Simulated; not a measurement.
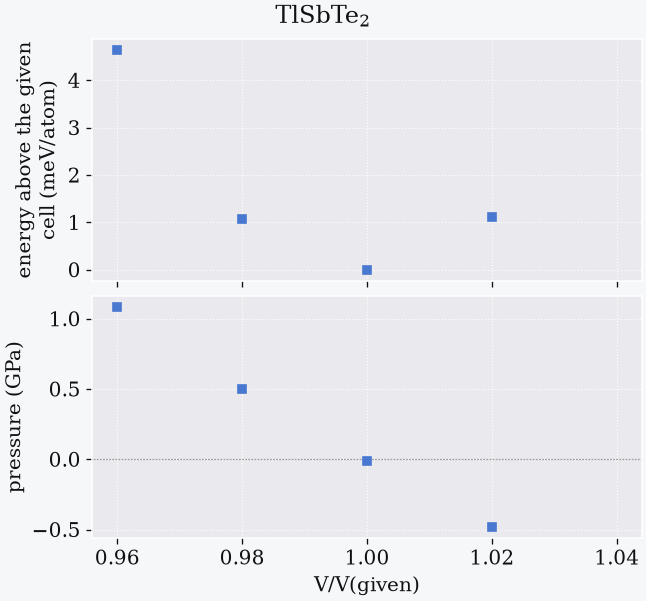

The plot gives the computed energy above the given cell and pressure against V/V(given) for TlSbTe₂, space group R-3m (No. 166).

Starting cell:
```
CELL_PARAMETERS angstrom
2.27655 1.31437 8.17035
-2.27655 1.31437 8.17035
0.00000 -2.62873 8.17035
ATOMIC_POSITIONS crystal
Tl 0.00000 0.00000 0.00000
Sb 0.50000 0.50000 0.50000
Te 0.23690 0.23690 0.23690
Te 0.76310 0.76310 0.76310
```

Method: plane-wave density functional theory, PAW datasets, Gaussian smearing 0.05 eV: equation of state, the given zero-pressure cell scaled in volume with shape and atoms relaxed (as far as symmetry leaves them free). Level: RPBE, no spin polarisation. The state reached is without moments.

exact exchange fraction 0; fraction rule fixed; exchange screening 0 1/Å; wave cutoff 420 eV; k mesh 6×6×6.

V(given) is 36.67 Å³/atom.

The point at V/V(given) 1.04 is left out of the plot. What does the calculation give there?

```
V/V(given)  energy above the given cell (meV/atom)  pressure (GPa)
      1.04                                    4.22           -0.88
```

Caveats: a gap on the mesh alone may be smaller or close between its points; no spin-orbit coupling, which matters for these elements.

Run times: 5 of the runs behind this (RPBE fixed-volume relaxation; inputs of 4 atoms) took 8.1 to 21 s of wall time each (median 15 s), on 4 threads of Arm Neoverse V1. Launch command: `dft run input.yaml --threads 4 --pin off --max-ram 8192MiB --backend cpu --events-out ev --progress --plain --runs-dir out`. The hosts were shared with other jobs. The program was a development build.
